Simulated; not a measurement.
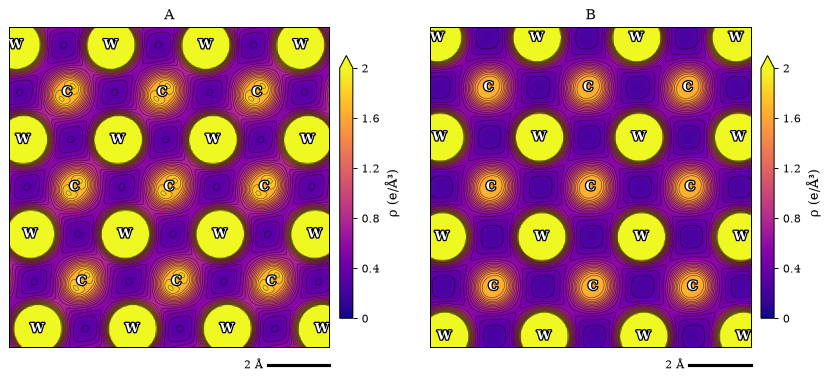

WC. The valence pseudo-density of two cells that differ in size and shape, on the (101) plane of each (indices in the axes of the calculation cell), at one length scale and on one colour scale; one has 10.5 and the other 11.9 Å³ an atom.

Method: DFT r2SCAN, scalar-relativistic, plane waves, PAW.

In a PAW calculation such maps are meaningful between the atoms, not at the nuclei.

**Which is the denser cell? Describe the effect of the change.**

Panel A is the smaller cell, by 12 % in volume. From the larger cell to the smaller, the shortest W–C contact goes from 2.25 to 2.08 Å, and the density at its midpoint from 0.58 to 0.81 e/Å³; the pressure goes from −38 to 0.3 GPa.

Time and hardware: of two timed runs behind this (r2SCAN single point), the shorter took 17 s of wall time and the longer 19 s, on one thread of AMD EPYC 7R43 (Zen 3). Shared hosts; development build.
